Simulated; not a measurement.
System: monoclinic HfO₂, space group P2_1/c (No. 14), 12 atoms in the cell.

```cif
data_structure
_symmetry_space_group_name_H-M 'P2_1/c'
_symmetry_Int_Tables_number 14
_cell_length_a 5.1180
_cell_length_b 5.1857
_cell_length_c 5.2841
_cell_angle_alpha 90.000
_cell_angle_beta 99.352
_cell_angle_gamma 90.000
_cell_volume 138.38
loop_
_atom_site_label
_atom_site_type_symbol
_atom_site_symmetry_multiplicity
_atom_site_Wyckoff_symbol
_atom_site_fract_x
_atom_site_fract_y
_atom_site_fract_z
_atom_site_occupancy
Hf1 Hf 4 e 0.27550 0.46030 0.70800 1
O1 O 4 e 0.07420 0.16840 0.84670 1
O2 O 4 e 0.44870 0.74190 0.98010 1
```

Method: RPBE, built-in PAW, no spin polarisation, no spin-orbit coupling, 4×4×4 k mesh, 420 eV cutoff, Fermi-Dirac smearing of 0.05 eV.

What will the band structure look like? The path is Γ–Y–H–C–E–M1–A–X–H1|M–D–Z|Y–D.

The bands leave a gap. The gap along this path is 4.24 eV and indirect, from the valence-band top at Γ to the conduction-band bottom at X; the smallest direct gap is 4.31 eV, between X and H1. At X the top valence band lies only 0.09 eV lower. The top valence level at Γ is a single band, not degenerate (spin aside). The next level lies only 0.14 eV lower. The top valence band spans 0.7 eV and the lowest conduction band 1.0 eV. The direct gaps are 5.69 eV at D, 5.38 eV at Y and 5.43 eV at M1.

Spin-orbit coupling is left out, which matters for Hf. The PAW data sets were made with another functional. LDA, GGA and most meta-GGA functionals understate gaps. The cell is at 11 GPa in this functional. In reduced coordinates of the cell that was run, Y is (0, 0, 0.5), H is (−0.433, 0, 0.573), C is (−0.5, 0, 0.5), E is (−0.5, 0.5, 0.5), M1 is (−0.567, 0.5, 0.427), A is (−0.5, 0.5, 0), X is (−0.5, 0, 0), H1 is (−0.567, 0, 0.427), M is (−0.433, 0.5, 0.573), D is (0, 0.5, 0.5) and Z is (0, 0.5, 0).

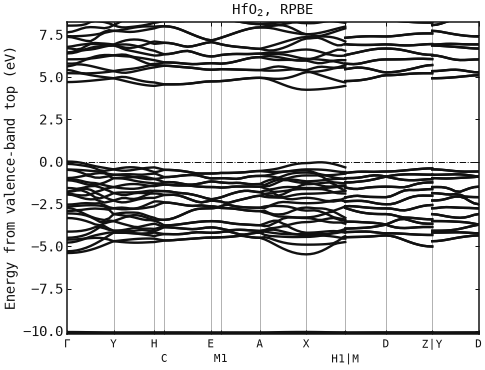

Band structure. Energies are counted from the top of the valence band.

Timing: a run of the RPBE band structure behind this (12 atoms in its input) took 44 s (wall time) on 4 threads of Arm Neoverse V1, with a peak memory of 1.1 GiB. Launch command: `dft run input.yaml --threads 4 --pin off --max-ram 11264MiB --backend cpu --events-out ev --progress --plain --runs-dir out`. The host was shared with other jobs. The program was a development build.
